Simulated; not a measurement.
Cell and atoms:

```cif
data_structure
_symmetry_space_group_name_H-M 'P 1'
_symmetry_Int_Tables_number 1
_cell_length_a 2.8787
_cell_length_b 2.8787
_cell_length_c 9.0415
_cell_angle_alpha 90.000
_cell_angle_beta 90.000
_cell_angle_gamma 90.000
_cell_volume 74.93
loop_
_atom_site_label
_atom_site_type_symbol
_atom_site_fract_x
_atom_site_fract_y
_atom_site_fract_z
_atom_site_occupancy
Ti1 Ti 0.00000 0.50000 0.60964 1
Ti2 Ti 0.50000 0.00000 0.39036 1
Cd1 Cd 0.00000 0.50000 0.13331 1
Cd2 Cd 0.50000 0.00000 0.86669 1
```

What crystal do these data define?

Answer. Its composition is TiCd. The lattice is primitive tetragonal and the space group P4/nmm (No. 129). In the cell are 2 Ti, 2 Cd, which makes 2 formula units. The neighbours of Ti are eight Ti and four Cd in a distorted cuboctahedral arrangement (2.84 to 2.88 Å to Ti, 3.09 Å to Cd). Cd bonds to eight Cd and four Ti in a distorted cuboctahedral arrangement (2.88 to 3.16 Å to Cd, 3.09 Å to Ti). The bonds build a three-dimensional framework.

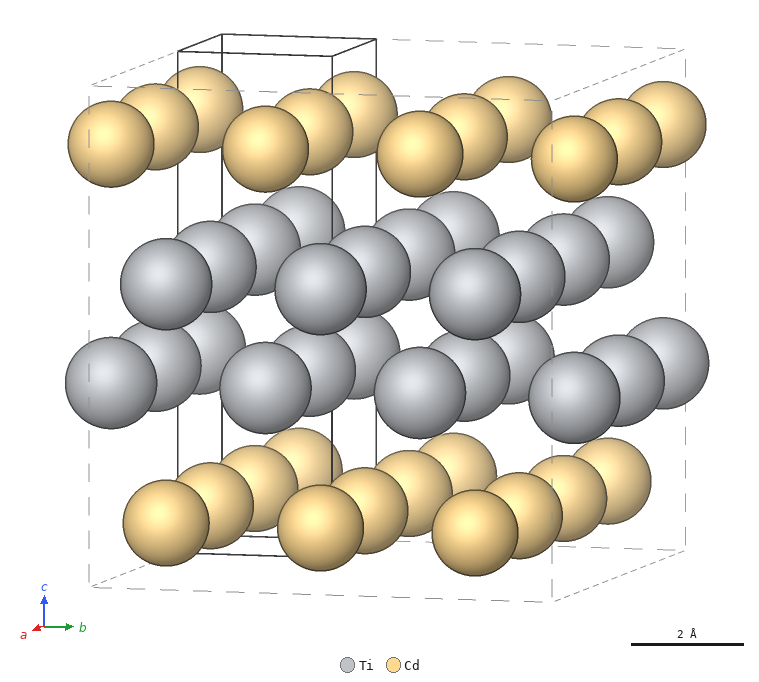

This spheres-only model is shown slightly off an axis. One conventional unit cell is drawn solid; the view covers 3×3×1 cells.

The model was built from a structure as deposited in the Crystallography Open Database, scaled to 98.3 % of the listed volume. It is drawn as it came out of a relaxation with the program, DFT, PAW plane waves, r2SCAN, spin-orbit.

Time and hardware: the run behind this (4 atoms in its input) took 4 min on 2 threads of Arm Neoverse V1, with a peak memory of 0.93 GiB. Command: `dft run input.yaml --threads 2 --pin off --max-ram 2560MiB --backend cpu --events-out ev --progress --plain --runs-dir out`. The host was shared, and the program was a development build.
